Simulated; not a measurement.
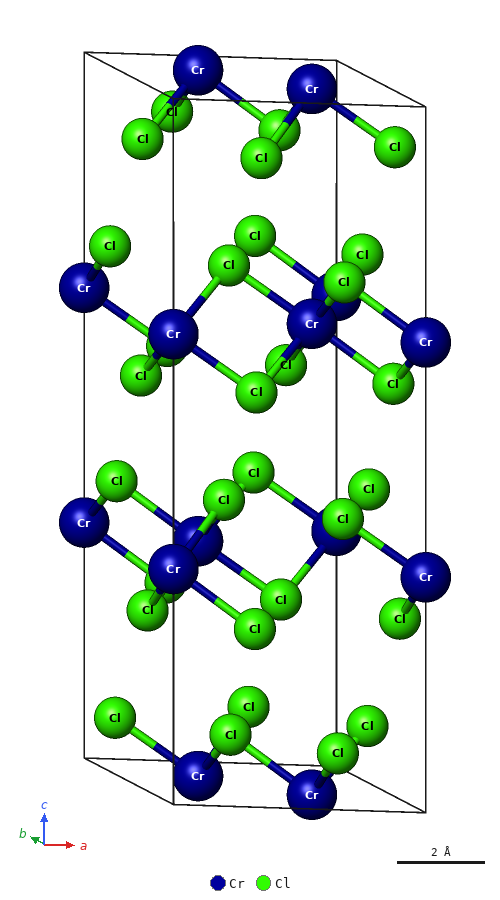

Structure drawing (ball-and-stick), viewed slightly off an axis. The conventional unit cell is outlined; an atom on or near a face, edge or corner is repeated at each equivalent position.

The composition is CrCl3.

Which atoms are bonded to Cl?

Answer. Two Cr in a bent arrangement at about 2.3 Å.

How many neighbours does Cr have, and of what kind?

Answer. Each Cr has six Cl in an octahedral arrangement at about 2.3 Å.

What kind of network do the bonds form?

Answer. The contacts within bonding distance build CrCl3 layers parallel to (001).

Its origin is a structure listed in the Materials Project. It was relaxed at fixed volume with DFT PBE+D3(BJ), scalar-relativistic, plane waves, PAW.

Run time: the PBE+D3(BJ) fixed-volume relaxation behind this (8 atoms in its input) took 77 s of wall time on 2 threads of Arm Neoverse V2, with a peak memory of 0.77 GiB. The host was shared with other jobs. The program was a development build.
